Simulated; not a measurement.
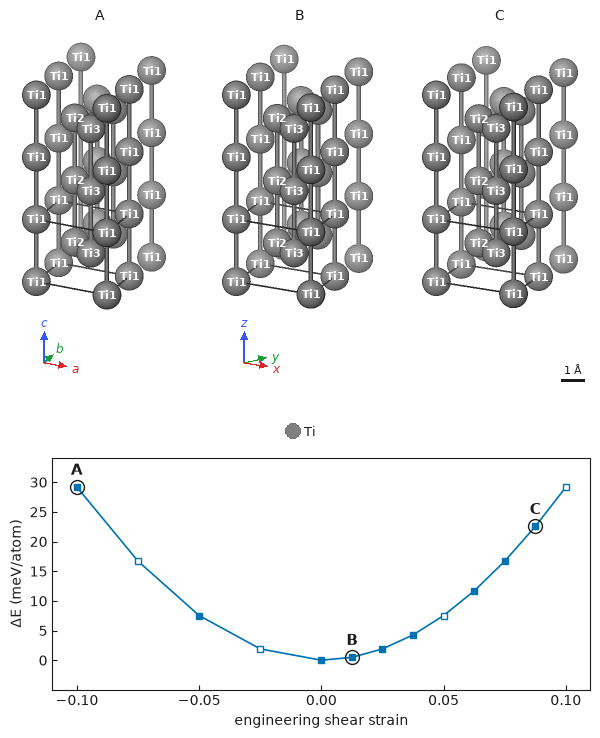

A scan of crystalline Ti (P6/mmm): the cell is strained in shear in the xy plane, with the atoms kept at their fractional coordinates. x, y and z are the Cartesian axes of the input. The lettered frames are marked on the plot. Hollow markers are points alike by symmetry, not computed again. A ball-and-stick model of the cell of the calculation, repeated 1 × 2 × 3 with one cell outlined, seen slightly off an axis.

Level of theory: DFT PBEsol, scalar-relativistic, plane waves, PAW. Settings: plane-wave cutoff 420 eV; k-point mesh 12 × 12 × 18; occupations gaussian; smearing width 0.15 eV; no spin polarisation. Energies (free energies at the smearing named) are counted from the relaxed crystal.

Question: Read off the main features of the energy profile.

Answer: Of the computed points the lowest is at the strain 0.00, 0.0 meV/atom. At the ends of the scan the energy is 29.2 meV/atom (−0.10) and 29.2 meV/atom (0.10). The curvature at zero strain, (1/V) d²E/dε², is about 59 GPa; it is C₆₆ with clamped ions. The distortion takes the space group from P6/mmm to P2/m. At the strain −0.10 the cell of the drawing goes a 4.515 → 4.521 Å, b 4.515 → 4.712 Å, γ 120.0° → 124.2°.

Time and hardware: 9 of the runs behind this (PBEsol single point; inputs of 3 atoms) took 12 to 37 s of wall time each (median 32 s), on one thread of Intel Xeon Platinum 8488C (Sapphire Rapids). Launch command: `dft run input.yaml --threads 1 --pin off --max-ram 2560MiB --backend cpu --events-out ev --progress --plain --runs-dir out`. The hosts were shared, so the times are rough. The program was a development build.
